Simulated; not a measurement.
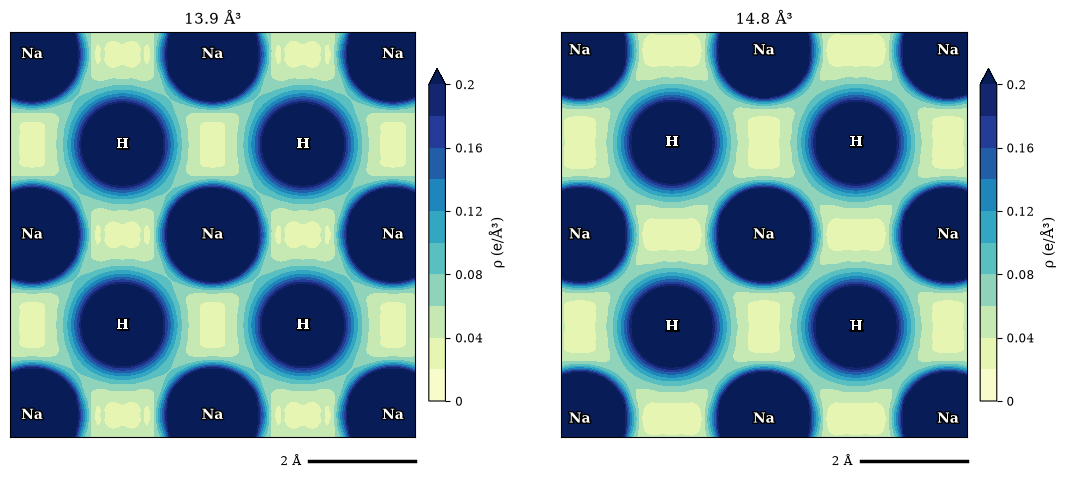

NaH. The valence electron density of cells scaled evenly to different volumes (given per atom above each panel), on the (011) plane of each (indices in the axes of the cell below), at one length scale and on one colour scale.

These are results of DFT, PBE, PAW with the program's default frozen-core files, scalar-relativistic, not measurements.

Core electrons are frozen (PAW), and the valence fields are smoothed inside the atomic spheres.

The largest cell:

```
CELL_PARAMETERS angstrom
0.00000 2.45616 2.45616
2.45616 0.00000 2.45616
2.45616 2.45616 0.00000
ATOMIC_POSITIONS crystal
Na 0.00000 0.00000 0.00000
H 0.50000 0.50000 0.50000
```

| volume (Å³/atom) | Na–H contact in the plane (Å) | ρ at its midpoint (e/Å³) | pressure (GPa) | gap on the mesh (eV) | 
| --- | --- | --- | --- | --- |
| 13.95 | 2.407 | 0.080 | 0.3 | 4.09 | 
| 14.24 | 2.424 | ? | ? | ? | 
| 14.82 | 2.456 | 0.074 | −1.0 | 3.97 | 

**What values belong in the row with question marks?**

Over the known rows ln ρ falls by 1.59 per Å of Na–H distance (the line through the two), which gives 0.078 e/Å³ at 2.424 Å; the calculation gives 0.078 e/Å³. For the pressure, a straight line in volume between the neighbouring rows gives −0.1 GPa; the calculation gives −0.2. For the gap on the mesh, a straight line in volume between the neighbouring rows gives 4.05 eV; the calculation gives 4.05.

Timing: 3 timed runs behind this (inputs of 2 atoms) needed 1.5 s of wall time each, on one thread of Arm Neoverse V1. Launch command: `dft run input.yaml --threads 1 --pin off --max-ram 2048MiB --backend cpu --events-out ev --progress --plain --runs-dir out`. The hosts were shared, so the times are rough. The program was a development build.
